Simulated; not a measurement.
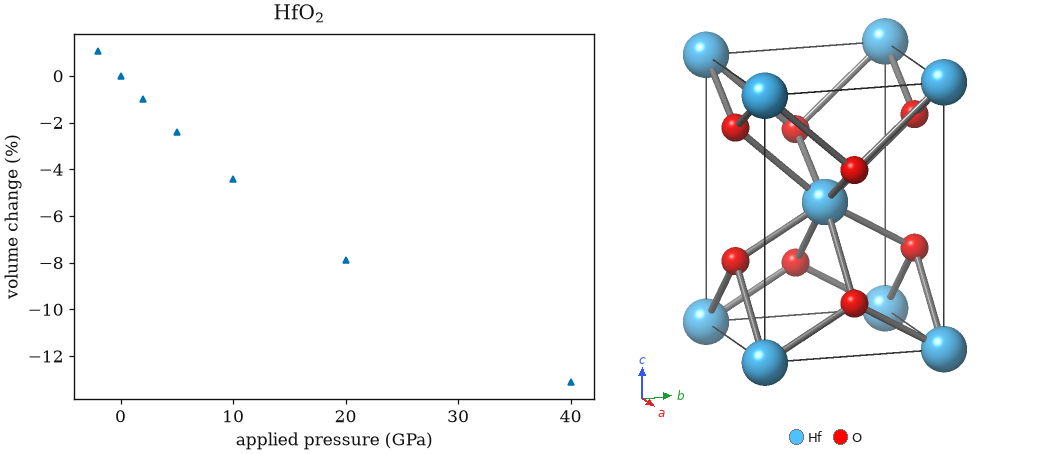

Plotted: volume change against applied pressure for HfO₂, space group P4_2/nmc (No. 137). The conventional cell is drawn beside the plot.

Starting cell:
```xyz
6
Lattice="3.5768 0.0000 0.0000 0.0000 3.5768 0.0000 0.0000 0.0000 5.2027" Properties=species:S:1:pos:R:3 pbc="T T T"
Hf    1.7884    1.7884    2.6014
Hf    0.0000    0.0000    0.0000
O     0.0000    1.7884    3.6221
O     1.7884    0.0000    4.1819
O     1.7884    0.0000    1.5806
O     0.0000    1.7884    1.0208
```

How it was computed, with an electronic-structure code: volume, enthalpy and cell of a crystal along a series of hydrostatic pressures at zero temperature, keeping its symmetry; changes are against the given cell; the k mesh follows the cell and the gap; plane waves with PAW datasets, Γ-centred k mesh. Level: r2SCAN, no spin polarisation.

- wave cutoff: 500 eV
- occupations: Gaussian
- k mesh at zero pressure: 6×6×6
- smearing width at zero pressure: 0.02 eV

From this curve and the settings, what does the calculation give for the band gap, change of a and change of c at the same points?

The band gap stays open and runs from 5.266 eV at applied pressure −2 GPa to 4.922 eV at 40 GPa. The change of a falls from 0.26 % at applied pressure −2 GPa to −3.80 % at 40 GPa. The change of c falls from 0.56 % at applied pressure −2 GPa to −6.12 % at 40 GPa.

```csv
applied pressure (GPa),band gap (eV),change of a (%),change of c (%)
-2,5.266,0.26,0.56
0,5.265,0.00,0.00
2,5.264,-0.25,-0.51
5,5.229,-0.61,-1.18
10,5.183,-1.16,-2.17
20,5.111,-2.15,-3.78
40,4.922,-3.80,-6.12
```

Time and hardware: 7 timed runs behind this (inputs of 6 atoms) needed 32 s to 2.2 min of wall time each (median 1.7 min), on one thread of AMD EPYC 9R45 (Zen 5) or Arm Neoverse V2. Among them: r2SCAN cell relaxation, 32 s. Launch command: `dft run input.yaml --threads 1 --pin off --max-ram 2560MiB --backend cpu --events-out ev --progress --plain --runs-dir out`. The hosts were shared, and the program was a development build.
